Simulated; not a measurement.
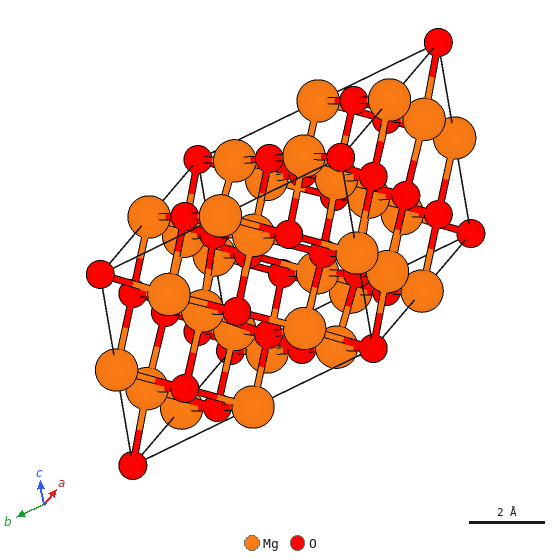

Crystal structure, ball-and-stick style, seen from a general direction. The frame is the supercell; atoms at its boundary are shown with their periodic copies. The host is MgO, in a cell of 32 sites, and the cell carries a charge of -1.

### Describe the defect.

A magnesium vacancy. Around the empty site lie six O at about 2.2 Å.

All computed values are from DFT PBE, scalar-relativistic, plane waves, PAW. Settings: E_cut = 420 eV, a 2×2×2 mesh of k-points, Gaussian smearing of 0.02 eV, collinear spins.

### Does the defect leave unpaired spin?

Yes, a net moment of 1.0 μB per cell in this solution.

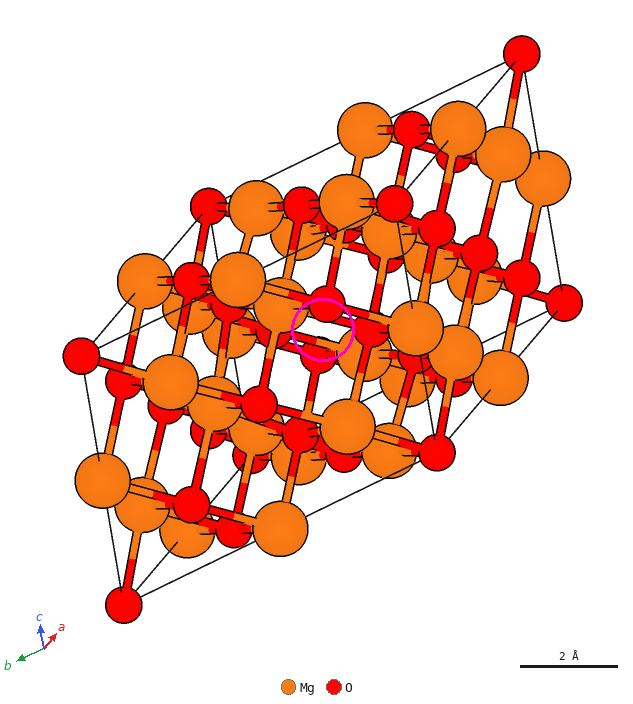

The same cell with a ring at the defect's site.

The atoms were relaxed in the host's cell with DFT PBE, scalar-relativistic, plane waves, PAW.

The PBE relaxation behind this (31 atoms in its input) needed 70 s on 8 threads of Arm Neoverse V1, with a peak memory of 1.9 GiB. The machine was shared, and the program was a development build.
